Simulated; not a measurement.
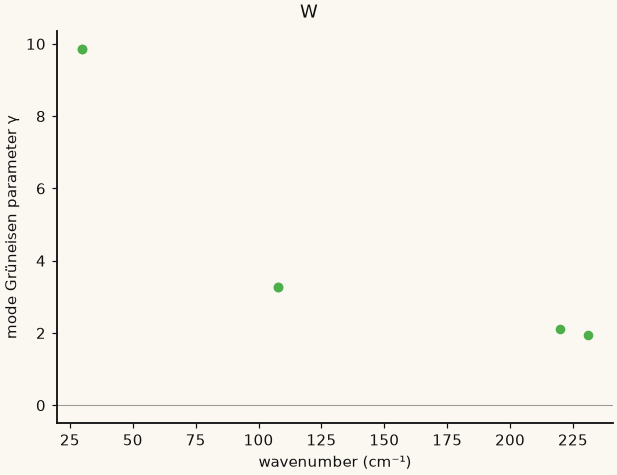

The picture above shows the mode Grüneisen parameters against frequency for W, space group Fm-3m (No. 225).

The given structure:
```xyz
1
Lattice="0.0000 1.9872 1.9872 1.9872 0.0000 1.9872 1.9872 1.9872 0.0000" Properties=species:S:1:pos:R:3 pbc="T T T"
W     0.0000    0.0000    0.0000
```

Method: mode Grüneisen parameters, minus d ln(frequency) over d ln(volume), from cells at 0.98 and 1.02 times the rest volume with shape and atoms relaxed, modes matched by rank; plane waves with PAW datasets, Γ-centred k mesh. Level: LDA, no spin polarisation.

- wave cutoff: 420 eV
- k mesh: 20×20×20
- occupations: Fermi–Dirac
- smearing width: 0.15 eV
- phonon method: linear response
- q mesh: 2×2×2

> What range do the mode Grüneisen parameters cover, and does any mode soften under pressure?

They run from 1.93 to 9.86; none is negative, so every mode shown stiffens under compression.

Limits of the calculation: levels loosely converged; metal sensitive to the k mesh; vibrations at or below zero.

Wall times: LDA single point (2 runs), 6.6 to 10 s each; LDA cell relaxation, 31 s; LDA phonon run (3 runs), 3 to 3.3 min each. They ran on one thread of Intel Xeon at 2.5 GHz (Skylake/Cascade Lake). The times give a sense of scale, and aren't a controlled comparison. The hosts were shared, and the program was a development build.
